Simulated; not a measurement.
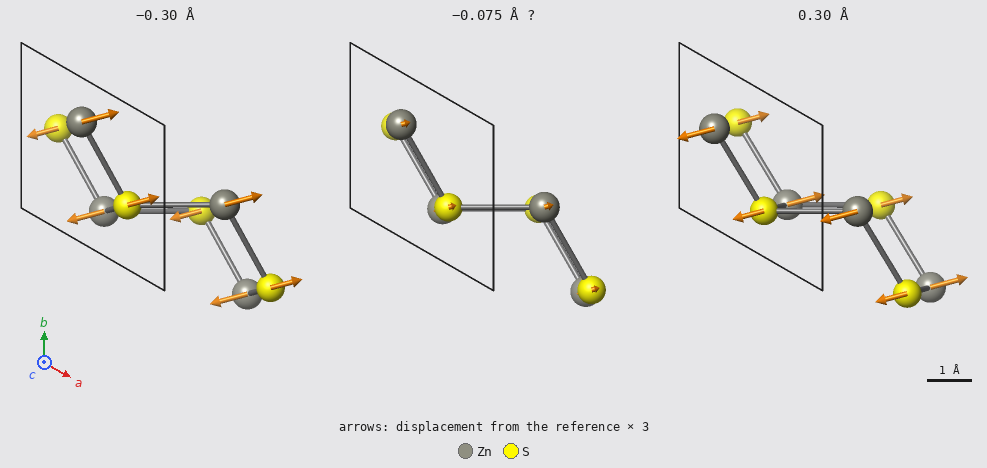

Energy scan for crystalline ZnS (P6_3mc), in which a normal mode at the zone centre (one arbitrary combination within a set of 2 degenerate modes) is frozen in with the cell fixed, the amplitude being the largest displacement of an atom. The picture is a ball-and-stick view of the cell of the calculation, repeated 2 × 1 × 1 with one cell outlined, seen along the c axis. Orange arrows: displacements from the reference.

Method: DFT PBE, scalar-relativistic, plane waves, PAW. Set-up: plane-wave cutoff 420 eV; k-point mesh 12 × 12 × 6; occupations gaussian; smearing width 0.05 eV; no spin polarisation. Energies (free energies at the smearing named) are counted from the cell as listed in its source, which wasn't relaxed.

```tsv
largest displacement (Å)	E − E(ref) (meV/cell)
−0.3000	163.8
−0.2250	90.7
−0.1500	39.8
−0.0750	?
0.0000	0.0
0.0750	10.0
0.1500	40.5
0.2250	92.8
0.2625	127.5
0.3000	168.1
```

**Fill in the missing row.**

A straight line between the two neighbours gives 19.9 meV/cell. A cubic through the four nearest rows (−0.2250, −0.1500, 0.0000, 0.0750) gives, with Lagrange weights, (−0.1667)(90.7) + (0.6667)(39.8) + (0.6667)(0.0) + (−0.1667)(10.0) = 9.7 meV/cell. The calculation gives 9.9 meV/cell, so the cubic is 0.2 meV/cell too low and the straight line 10.0 meV/cell too high, as the curve bends upwards here.

The whole profile:

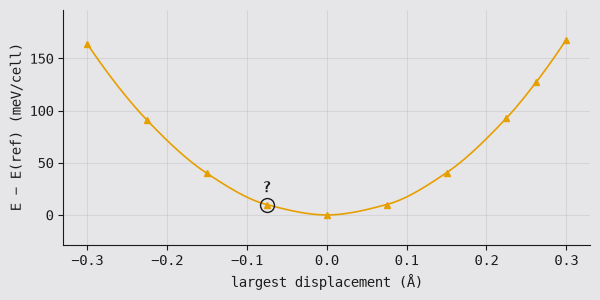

Wall time of the runs, where recorded: PBE single point (10 runs, 4 atoms), 9.8 to 30 s each on 1 to 2 threads; PBE phonon run, 39 s on 2 threads. They ran on AMD EPYC (Zen 3) or Intel Xeon 6975P-C (Granite Rapids). Launch command of the longest: `dft run input.yaml --threads 2 --pin off --max-ram 5120MiB --backend cpu --events-out ev --progress --plain --runs-dir out`. This isn't a like-for-like benchmark. The hosts were shared with other jobs. The program was a development build.
